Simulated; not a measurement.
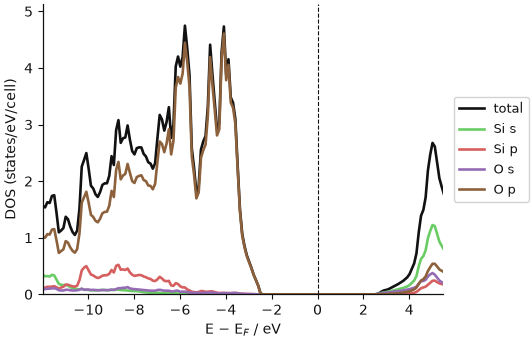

Density of states. Energies are counted from the Fermi level. The partial curves are projected on Löwdin-orthogonalised atomic shells.

System: rutile-type SiO$_{2}$, space group P4_2/mnm, 6 atoms in the cell; a = 4.233 Å, c = 2.693 Å (tetragonal axes).

Level of theory: PBEsol, built-in PAW, no spin polarisation, no spin-orbit coupling, 6×6×10 k mesh in the self-consistent step, 420 eV cutoff.

**Metal or insulator, going by the density of states?**

There is a gap; over the k points computed it is 4.98 eV.

**Which states form the top of the valence band?**

By projected weight, the top eV of the valence band is O p almost alone.

The density of states comes from the program's own step for it, whose mesh and broadening can differ from those of the self-consistent step. The PAW data sets were made with another functional. LDA, GGA and most meta-GGA functionals understate gaps. The cell is at −7 GPa in this functional. The usual form of SiO2 is α-quartz.

Run time: the run behind this (6 atoms in its input) took 6.8 s on 2 threads of Intel Xeon Platinum 8488C (Sapphire Rapids), with a peak memory of 0.41 GiB. The host was shared, so the time is rough. The program was a development build.
